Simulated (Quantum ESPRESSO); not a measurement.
System: As.

The calculation's input:

```
&CONTROL
  calculation = 'scf'
  prefix = 'pwscf'
  outdir = './tmp'
  pseudo_dir = './pseudo'
  tprnfor = .true.
  tstress = .true.
  disk_io = 'low'
/
&SYSTEM
  ibrav = 0
  nat = 1
  ntyp = 1
  ecutwfc = 45
  ecutrho = 360
  nbnd = 7
  occupations = 'smearing'
  smearing = 'fd'
  degauss = 0.00367493
/
&ELECTRONS
  conv_thr = 2d-10
  electron_maxstep = 120
  mixing_beta = 0.5
/
ATOMIC_SPECIES
As    74.9216 as_pbesol_v1.uspp.F.UPF
CELL_PARAMETERS angstrom
   2.5955344746    0.0000000000    0.0000000000
   0.0000000000    2.7036817444    0.0000000000
   0.0000000000    0.0000000000    2.7036817444
ATOMIC_POSITIONS angstrom
As     1.2977672373    1.3518408722    1.3518408722
K_POINTS automatic
10 10 10 0 0 0
```

Run with:

```sh
OMP_NUM_THREADS=1 mpirun -n 2 pw.x -nk 2 -in pw.in > pw.out
OMP_NUM_THREADS=1 mpirun -n 1 pp.x -in pp_density.in > pp_density.out
OMP_NUM_THREADS=1 mpirun -n 1 pp.x -in pp_potential.in > pp_potential.out
```

Below, planes, directions and counts refer to the conventional cell (a = 2.70 Å, b = 2.70 Å, c = 2.60 Å, α = 90.00°, β = 90.00°, γ = 90.00°).

Space group P4/mmm; a cell that goes back to a database of computed crystals (as listed there, or changed since), not necessarily the ambient phase; computed pressure about 3 GPa in this cell.

Computed with Kohn-Sham DFT of a periodic cell, PBEsol, GBRV 1.5 PBEsol (Quantum ESPRESSO).

> Predict the valence pseudo-density between the atoms.

As–As (2.60 Å): ρ is about 0.42 e/Å³ halfway.

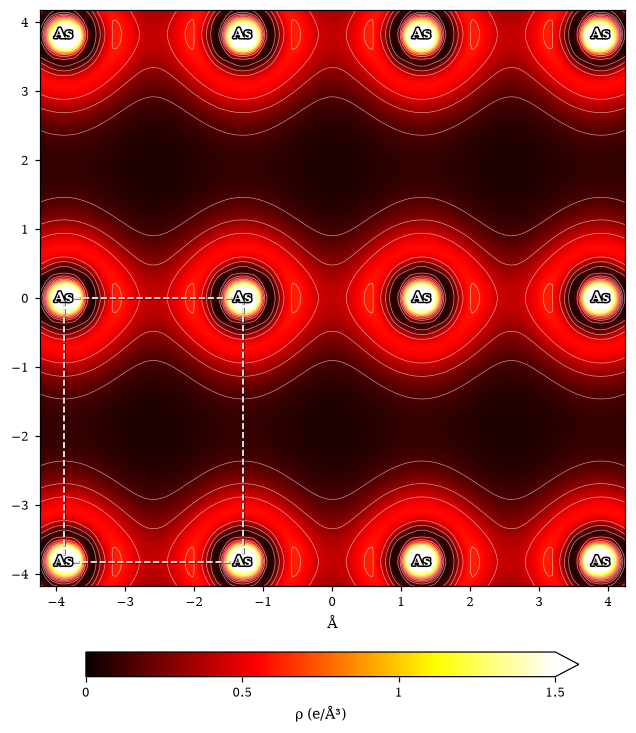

Computed valence pseudo-density on the (11̄0) plane of the conventional cell. 

The density is the valence pseudo-density of a pseudopotential calculation; it isn't the true density close to the nuclei.

Run time: the PBEsol single point behind this took 9.8 s (wall time) on 2 MPI ranks of Intel Xeon Platinum 8375C (Ice Lake). The host was shared with other jobs. The version of Quantum ESPRESSO was 7.5.
